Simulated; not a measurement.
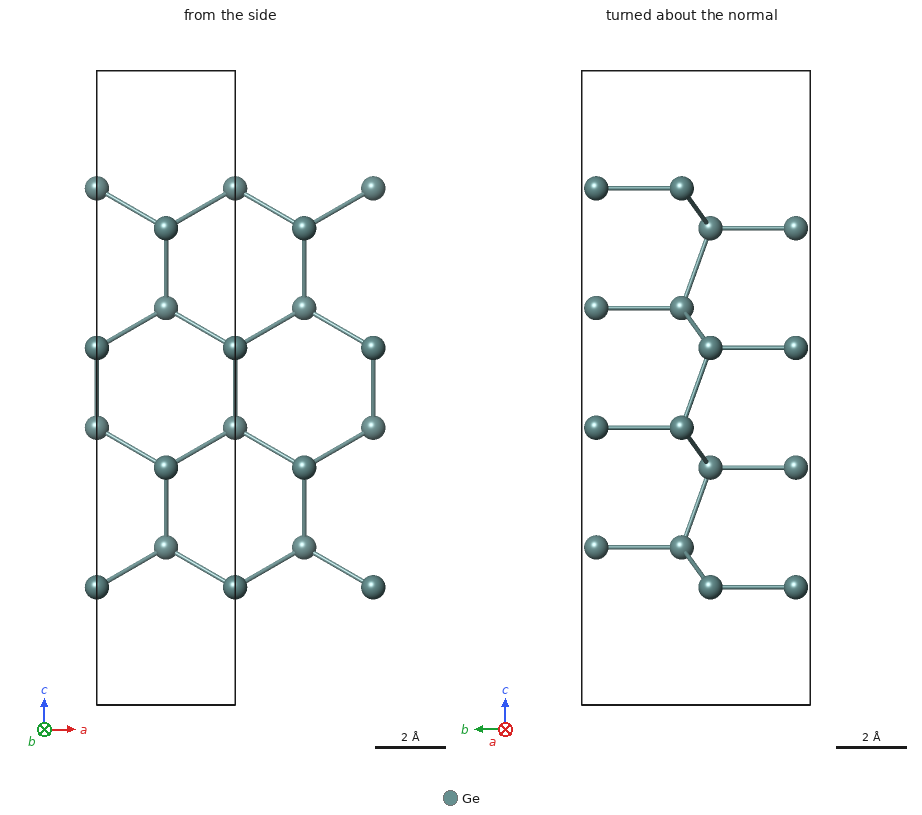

A ball-and-stick picture of a periodic slab, seen from the side and turned about the normal. The surface normal points up in side views; the box is the simulation cell. 2×1 cells are drawn in the plane, with atoms at the edges repeated.

The cell holds 16 Ge.

How far does the slab extend along the normal?

Answer. About 12 Å from the lowest to the highest atom, with about 7 Å of vacuum to the next image.

What layers make up the slab, from top to bottom?

Answer. Eight planes: Ge / Ge / Ge / Ge / Ge / Ge / Ge / Ge.

The initial geometry was a structure listed in the Materials Project. The crystal was then opened or pressed together across a cut. It was run through an electronic-structure code as a DFT input.

At this level of theory the run's own cell isn't at rest (forces up to 0.7 eV/Å), so its distances can differ from those at equilibrium, the more so the softer the solid.

Cost: the r2SCAN single point behind this (16 atoms in its input) took 54 s on 2 threads of Intel Xeon 6975P-C (Granite Rapids), with a peak memory of 2.9 GiB. The host was shared with other jobs. The program was a development build.
